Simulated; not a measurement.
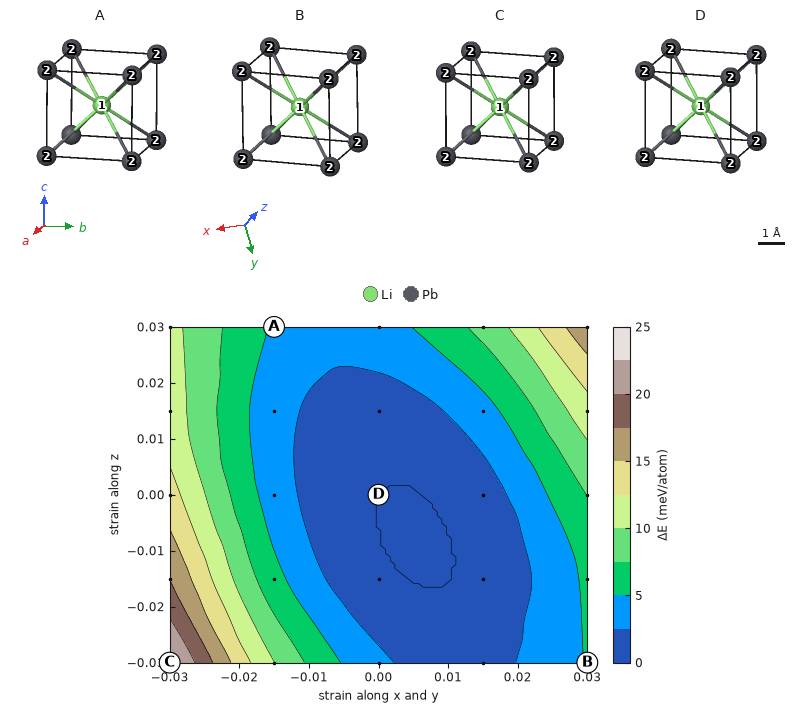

Energy scan for a crystal of LiPb (R-3m), in which the cell is strained equally along x and y and separately along z, with the atoms kept at their fractional coordinates. x, y and z are the Cartesian axes of the input. The map is interpolated between the computed points (dots). The lettered frames are marked on it. Style: ball-and-stick. Shown: the cell of the calculation, slightly off an axis.

The calculation used DFT r2SCAN, scalar-relativistic, plane waves, PAW. Settings: plane-wave cutoff 500 eV; k-point mesh 12 × 12 × 12; occupations gaussian; smearing width 0.15 eV; no spin polarisation. Energies (free energies at the smearing named) are counted from the cell as listed in its source, which wasn't relaxed.

> Describe the energy landscape.

In pairs of (strain along x and y; strain along z): the lowest computed point lies at (0.000, 0.000) (0.0 meV/atom), the highest at (−0.030, −0.030) (23.4 meV/atom). The valley is tilted: raising the in-plane strain is made harder by raising the strain along z. Over the ranges scanned the energy rises more along the first axis, the in-plane strain. The pressure runs from −2.5 GPa at (0.030, 0.030) to 4.1 GPa at (−0.030, −0.030). The frames lie at A (−0.015, 0.030): 4.8 meV/atom, B (0.030, −0.030): 5.1 meV/atom, C (−0.030, −0.030): 23.4 meV/atom, D (0.000, 0.000): 0.0 meV/atom.

Run times: 24 of the runs behind this (r2SCAN single point; inputs of 2 atoms) took 6.2 to 23 s of wall time each (median 9.4 s), on one thread of Arm Neoverse V1 or virtual AMD Turin (Zen 5). Launch command: `dft run input.yaml --threads 1 --pin off --max-ram 2560MiB --backend cpu --events-out ev --progress --plain --runs-dir out`. The hosts were shared with other jobs. The program was a development build.
